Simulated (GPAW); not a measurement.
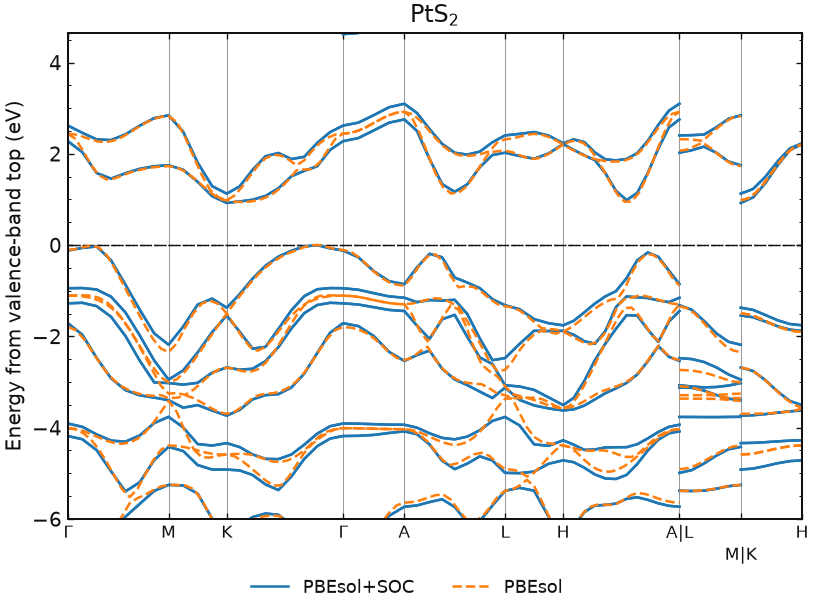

Band structures of CdI2-type PtS2, space group P-3m1, 3 atoms in the cell (a = 3.543 Å, c = 5.039 Å (hexagonal axes)), by two methods on the same cell. Each is counted from its own valence-band top.

> How do the methods compare?

The gap hardly changes: PBEsol+SOC gives a gap of 0.92 eV along the path and PBEsol gives a gap of 0.94 eV along the path.

Settings. PBEsol+SOC: PAW data sets generated in the run's folder for this functional, spin-orbit coupling, no magnetisation, 9×9×5 k mesh, 600 eV cutoff, Fermi-Dirac smearing of 0.05 eV (GPAW 26.7.0). PBEsol: PAW data sets generated in the run's folder for this functional, no spin polarisation, no spin-orbit coupling, 9×9×5 k mesh, 600 eV cutoff, Fermi-Dirac smearing of 0.05 eV (GPAW).

Points of the k mesh that the path doesn't sample narrow the gap to 0.87 eV (PBEsol+SOC) and 0.91 eV (PBEsol). Bands are joined in order of energy. The cell is at 6 GPa in PBEsol+SOC and 6 GPa in PBEsol. LDA, GGA and most meta-GGA functionals understate gaps. PBEsol+SOC: spin-orbit coupling was added after a scalar SCF, so levels and gaps hold it while energy, forces, pressure and moments don't. PBEsol+SOC: this program's spin-orbit splittings come out too wide for heavy elements.

Of two timed runs behind this (PBEsol band structure; inputs of 3 atoms), the shorter took 1.7 min of wall time and the longer 3.6 min, on one thread of Arm Neoverse V2 or Intel Xeon at 2.5 GHz (Skylake/Cascade Lake). The hosts were shared with other jobs.
